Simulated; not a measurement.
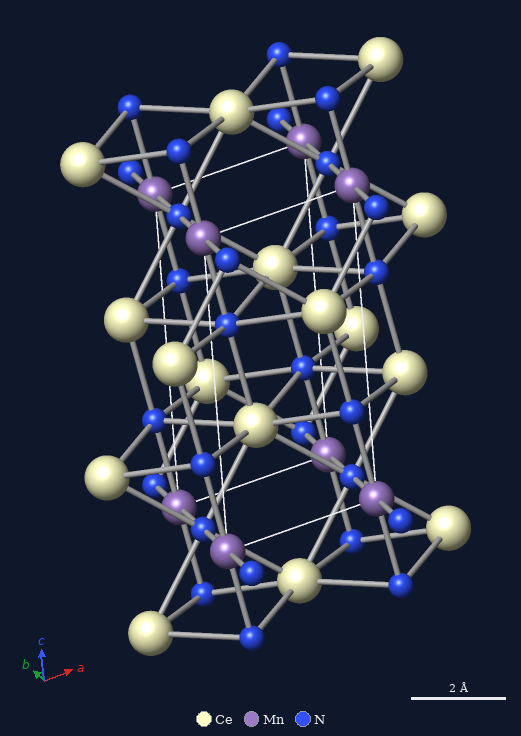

A ball-and-stick rendering, viewed slightly off an axis. The edges of the simulation cell are marked. Bonds that leave the box are completed with the atoms at their other ends.

```
CELL_PARAMETERS angstrom
0.00000 3.45607 0.00000
3.76254 0.00000 0.00000
1.88127 1.72804 -6.25099
ATOMIC_POSITIONS crystal
Ce 0.35332 0.35332 0.29336
Ce 0.64668 0.64668 0.70664
Mn 0.00000 0.00000 0.00000
N 0.00000 0.50000 0.00000
N 0.16380 0.16380 0.67240
N 0.83620 0.83620 0.32760
```

All computed values are from the program, DFT, PAW plane waves, PBE. Settings: a basis cut at 420 eV, Brillouin-zone sampling on a 5×5×5 mesh, Fermi-Dirac smearing of 0.1 eV, no spin polarisation (a spin-restricted run, not always the ground state).

**State the Bader charges by element.**

Ce +1.79 e; Mn +0.83 e; N -1.50 to -1.41 e.

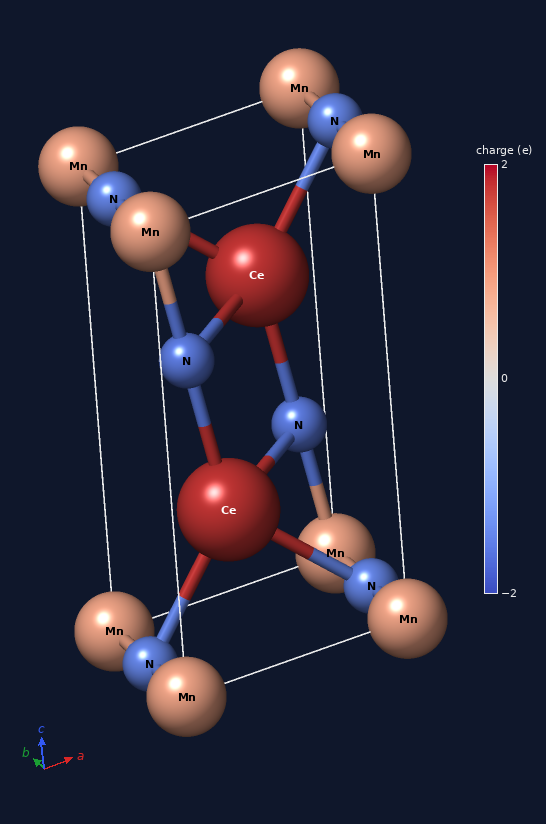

The atoms coloured by those charges.

About the cell: it is a structure as deposited in the Crystallography Open Database, scaled to 101.0 % of the listed volume, and it is unrelaxed. The program was used for an electronic-structure calculation on it.

Timing: the run behind this (6 atoms in its input) took 55 s of wall time on one thread (processor not recorded). The program was a development build.
